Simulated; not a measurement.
System: wurtzite AlAs, space group P6_3mc, 4 atoms in the cell.

```xyz
4
Lattice="4.0024 0.0000 0.0000 -2.0012 3.4662 0.0000 0.0000 0.0000 6.5778" Properties=species:S:1:pos:R:3 pbc="T T T"
As    2.0012    1.1554    5.7577
As    0.0000    2.3108    2.4688
Al    2.0012    1.1554    3.2934
Al    0.0000    2.3108    0.0045
```

Level of theory: r2SCAN, built-in PAW, no spin polarisation, no spin-orbit coupling, 8×8×4 k mesh, 500 eV cutoff, Fermi-Dirac smearing of 0.05 eV.

What does the calculation give for the electronic structure? The path is Γ–M–K–Γ–A–L–H–A|L–M|K–H.

A semiconductor. The gap along this path is 2.13 eV and indirect, from the valence-band top at Γ to the conduction-band bottom at M; the smallest direct gap is 2.30 eV, at Γ. Two bands meet at the valence-band top at Γ: it is doubly degenerate (spin aside). The next level lies only 0.13 eV lower. The top valence band spans 2.6 eV and the lowest conduction band 1.9 eV. The direct gaps are 2.30 eV at Γ, 4.54 eV at H and 3.65 eV at A.

Spin-orbit coupling is left out, which matters for As. The PAW data sets were made with another functional. LDA, GGA and most meta-GGA functionals understate gaps. The usual form of AlAs is zincblende.

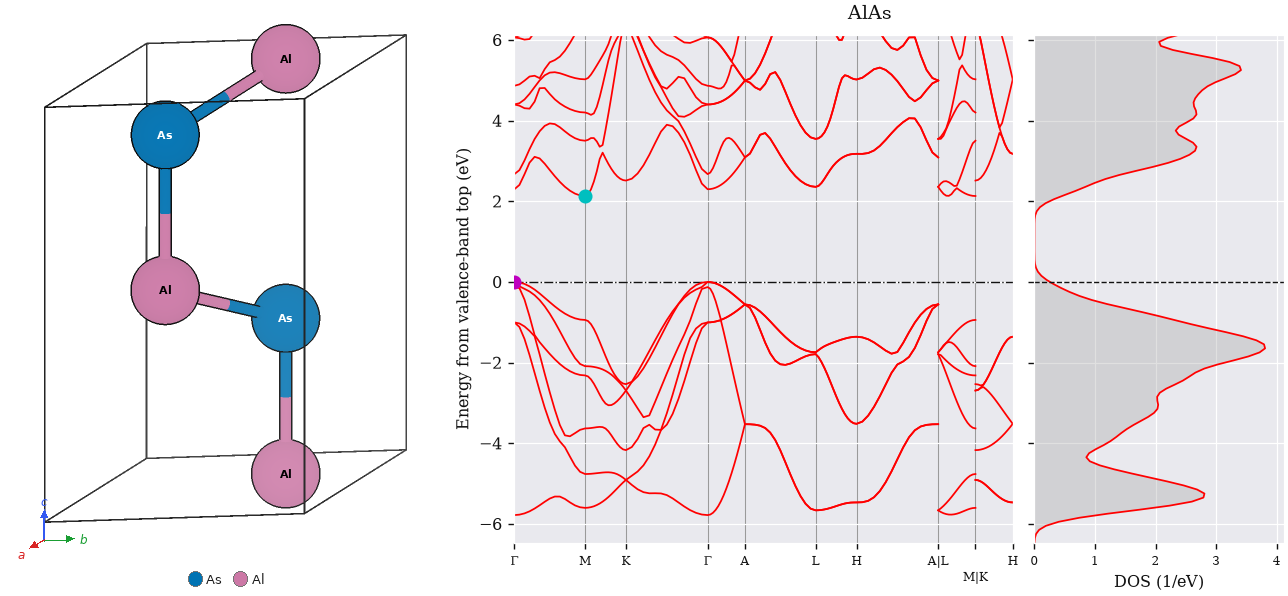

Band structure and density of states, beside the structure. Energies are counted from the top of the valence band. The DOS curve is built from the levels of the k mesh with Gaussians 0.55 eV wide, which also blur the band edges; ripples of that width can come from the mesh.

Cost: a run of the r2SCAN band structure behind this (4 atoms in its input) took 21 s of wall time on one thread of Intel Xeon at 2.3 GHz, with a peak memory of 0.62 GiB. The command was `dft run input.yaml --threads 1 --pin off --max-ram 3584MiB --backend cpu --events-out ev --progress --plain --runs-dir out`. The host was shared, and the program was a development build.
